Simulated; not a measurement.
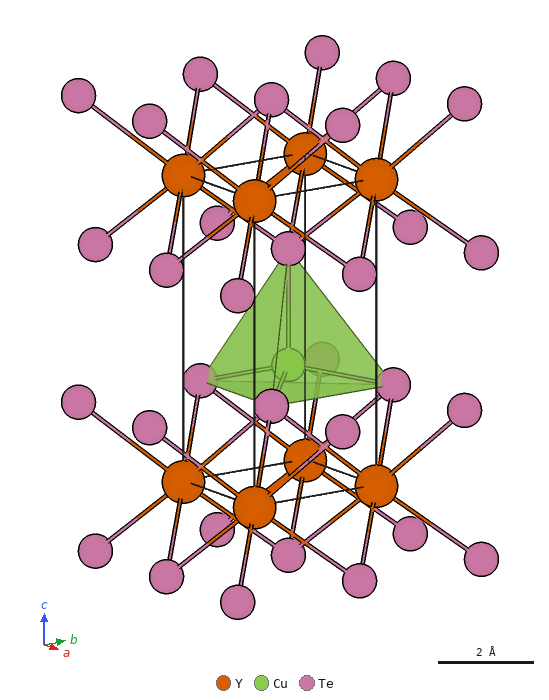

Polyhedral representation of a periodic structure, projected slightly off an axis. Lines trace the edges of the conventional unit cell. Some atoms of the next cells are drawn as well.

YCuTe$_{2}$, space group P3m1 (No. 156), a = 4.124 Å, b = 4.124 Å, c = 6.541 Å, α = 90.00°, β = 90.00°, γ = 120.00°. Provenance: a structure listed in the Materials Project. The cell was then strained or its atoms displaced on purpose. It went into a calculation with the program.

This one geometry was computed with an electronic-structure code (DFT, plane waves, PAW) at three levels of theory: r2SCAN, PBE and HSE06. It was relaxed with r2SCAN and then strained.

How does the band gap change with the level of theory?

Answer. PBE: a gap of 0.10 eV, indirect; r2SCAN: a gap of 0.35 eV, indirect; HSE06: a gap of 0.60 eV, indirect.

Collect the results in a table.

Answer.
| level | cutoff (eV) | k-mesh of the run's cell | gap (eV) | pressure (GPa) |
| --- | --- | --- | --- | --- |
| r2SCAN | 500 | 12×12×4 | 0.35 | 12.3 |
| PBE | 420 | 12×12×4 | 0.10 | 12.6 |
| HSE06 | 420 | 6×6×4 | 0.60 | 12.3 |

Gaps are taken on the k-mesh, the band path or extra points of each run.

Wall times with 4 atoms in the input: PBE single point, 7.6 s; r2SCAN single point, 18 s; HSE06 single point, 2.8 min. They ran on 4 threads of Arm Neoverse V1. Each time covers all that its run computed. The hosts were shared, and the program was a development build.
